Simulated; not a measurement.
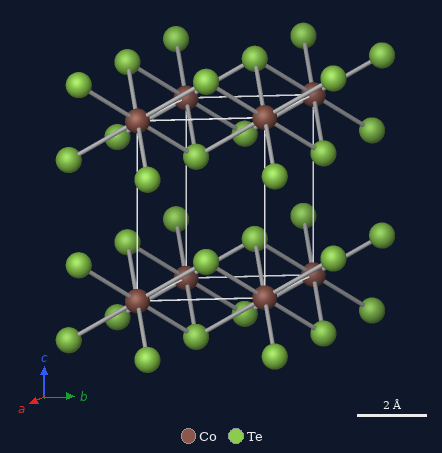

Ball-and-stick drawing of the structure, looking slightly off an axis. The frame is the conventional unit cell; atoms at its boundary are shown with their periodic copies. Periodic images bonded to atoms of the box are shown as well. Cell: a = 3.74 Å, b = 3.74 Å, c = 5.34 Å, α = 90.00°, β = 90.00°, γ = 120.00°.

The initial geometry was a structure listed in the Materials Project. Earlier steps of the study may have refined or changed the cell and positions. An electronic-structure calculation with the program was run on it.

Notes on the structure:

Answer. Its composition is CoTe₂. It belongs to space group P-3m1 (No. 164) and has a primitive hexagonal lattice. The structure is of the kind named cadmium iodide (CdI₂, 1T) type. Atoms per cell: 3 (1 Co, 2 Te). Co is linked to six Te in a distorted octahedral arrangement at about 2.5 Å. The coordination shell of Te holds three Co in a trigonal pyramidal arrangement at about 2.5 Å. The bonds build CoTe2 layers parallel to (001).

Setup: DFT PBEsol, scalar-relativistic, plane waves, PAW; a plane-wave cutoff of 420 eV, 15×15×8 k-mesh, Gaussian smearing of 0.1 eV, no spin polarisation (a spin-restricted run, not always the ground state).

What does the calculation say: metal or gapped?

Answer. A metal: bands cross the Fermi level.

List the Bader charges.

Answer. Co -0.05 e; Te +0.02 e.

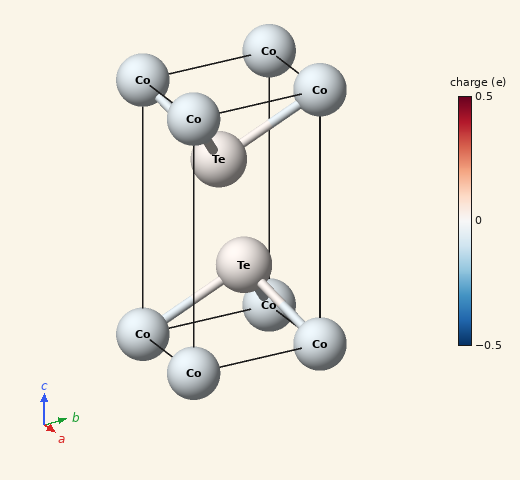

The atoms coloured by those charges. The run's cell of 3 atoms is drawn.

Has the structure come to rest?

Answer. No. The largest force is 0.25 eV/Å, on Te. The pressure is -1.0 GPa, so the cell would contract.

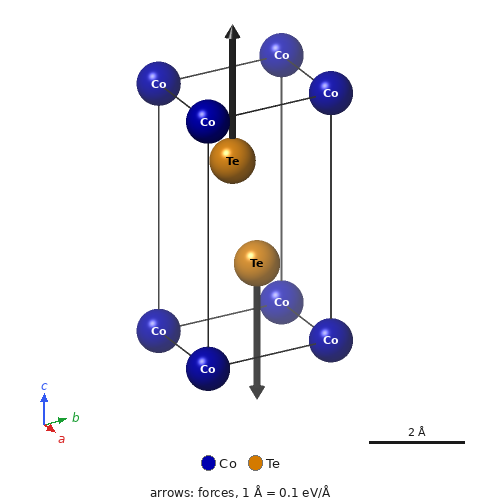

The forces as arrows. The run's cell of 3 atoms is drawn.

The PBEsol single point behind this (3 atoms in its input) took 48 s of wall time on one thread of AMD EPYC 9R45 (Zen 5). The command was `dft run input.yaml --threads 1 --pin off --max-ram 2560MiB --backend cpu --events-out ev --progress --plain --runs-dir out`. The host was shared, and the program was a development build.
